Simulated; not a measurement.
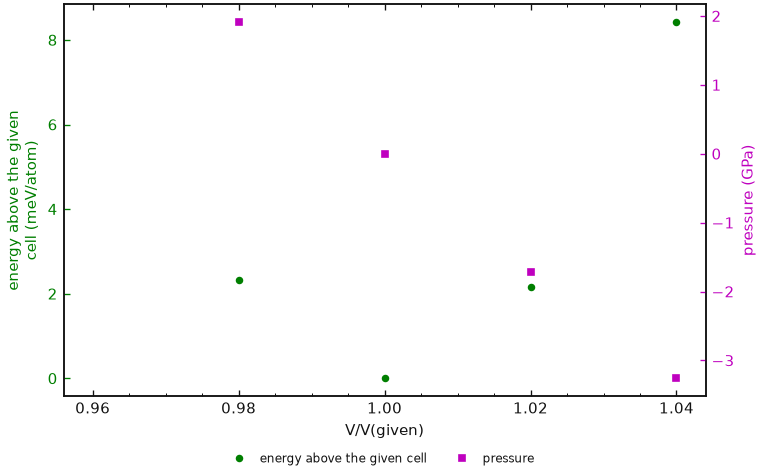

Plotted: energy above the given cell and pressure against V/V(given) for GaP, space group F-43m (No. 216).

Cell as given: a = 3.840 Å, b = 3.840 Å, c = 3.840 Å, α = 60.00°, β = 60.00°, γ = 60.00°; 2 atoms.

Computed with an electronic-structure code: plane-wave density functional theory, PAW datasets, Gaussian smearing 0.05 eV: equation of state, the given zero-pressure cell scaled in volume with shape and atoms relaxed (as far as symmetry leaves them free). Level: r2SCAN with D4, no spin polarisation. The state reached is without moments.

- exact exchange fraction: 0
- fraction rule: fixed
- exchange screening: 0 1/Å
- wave cutoff: 500 eV
- k mesh: 8×8×8

V(given) is 20.01 Å³/atom.

The point at V/V(given) 0.96 is left out of the plot. What does the calculation give there?

```tsv
V/V(given)	energy above the given cell (meV/atom)	pressure (GPa)
0.96	9.72	4.04
```

Time and hardware: 5 of the runs behind this (inputs of 2 atoms) took 1.2 to 1.3 s of wall time each (median 1.3 s), on 4 threads of Arm Neoverse V1. The hosts were shared, so the times are rough. The program was a development build.
